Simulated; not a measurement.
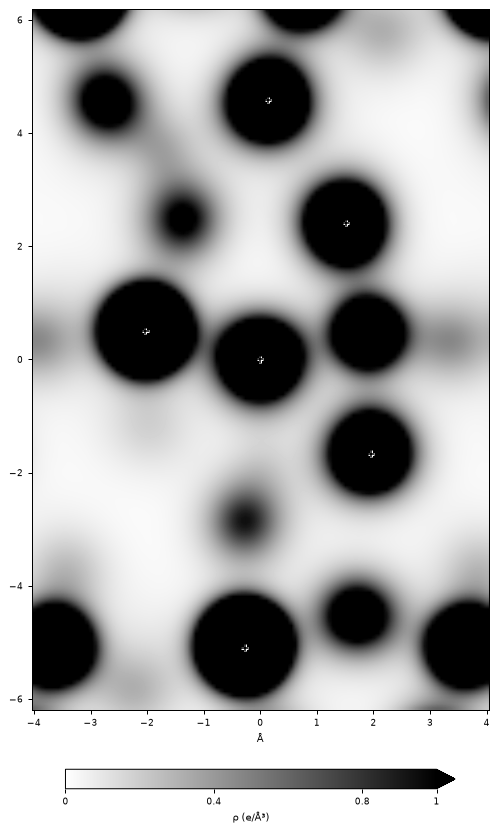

The valence pseudo-density on a plane through atoms (crosses mark nuclei in the plane).

These are results of DFT PBE, scalar-relativistic, plane waves, PAW, not measurements.

Candidates:
A. BeAl₁₇N₁₈ (cell with a defect), a = 7.39 Å, b = 7.39 Å, c = 7.39 Å, α = 78.93°, β = 78.93°, γ = 78.93°. Spin-polarised.
B. MgAl₁₇N₁₈ (cell charge −1, with a compensating background) (cell with a defect), a = 7.39 Å, b = 7.39 Å, c = 7.39 Å, α = 78.93°, β = 78.93°, γ = 78.93°. 
C. LuZr₇O₁₆ (cell with a defect), a = 6.82 Å, b = 7.38 Å, c = 7.38 Å, α = 90.58°, β = 116.25°, γ = 116.25°. Spin-polarised.

> Which candidate gave the map?

Candidate C: LuZr₇O₁₆ on the (110) plane of the calculation cell, which holds Lu, Zr and O. Zr–O (2.09 Å): ρ is about 0.68 e/Å³ halfway.

Run times: 3 timed runs behind this (PBE relaxation; inputs of 24 to 36 atoms) needed 7.8 s to 2.2 min of wall time each, on 8 threads of Arm Neoverse V1 or Arm Neoverse V2. The hosts were shared with other jobs. The program was a development build.
